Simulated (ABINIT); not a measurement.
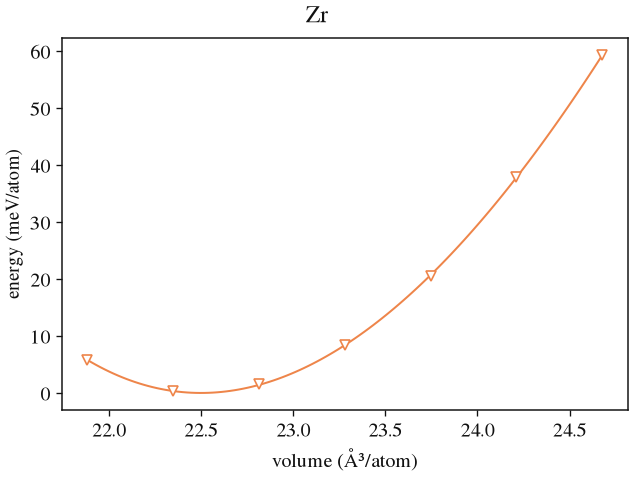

The figure shows the energy against volume for Zr, space group P6_3/mmc (No. 194).

Cell as given: a = 3.232 Å, b = 3.232 Å, c = 5.147 Å, α = 90.00°, β = 90.00°, γ = 120.00°; 2 atoms.

Calculation (ABINIT 10.8.3): plane-wave DFT, no spin polarisation; energies at scaled volumes of the given cell, shape and fractions fixed, counted from the fit's minimum, third-order Birch-Murnaghan fit. Level: PBEsol.

- k mesh: 9×9×5
- occupations: Fermi–Dirac
- smearing width: 0.05 eV
- potentials: JTH PAW PBE v2.0
- wave cutoff: 326.5 eV
- program settings: ecut fine grid 653.073 eV

The numbers behind the figure:

```json
{"volume (Å³/atom)": "21.88", "energy (meV/atom)": "5.78"}
{"volume (Å³/atom)": "22.35", "energy (meV/atom)": "0.31"}
{"volume (Å³/atom)": "22.82", "energy (meV/atom)": "1.51"}
{"volume (Å³/atom)": "23.28", "energy (meV/atom)": "8.36"}
{"volume (Å³/atom)": "23.75", "energy (meV/atom)": "20.59"}
{"volume (Å³/atom)": "24.21", "energy (meV/atom)": "38.00"}
{"volume (Å³/atom)": "24.68", "energy (meV/atom)": "59.26"}
```

Note: pressures at fixed basis lie under the slope of the energies; the cutoff is too low for a sound stress, which is left out; shape and atomic fractions are frozen while scaling, which makes layered, chain and framework solids too stiff.

Timing: the PBEsol equation of state behind this (2 atoms in its input) took 71 s (wall time) on one thread of Arm Neoverse V2. The command was `abinit run.abi > log 2>&1`. The host was shared, so the time is rough.
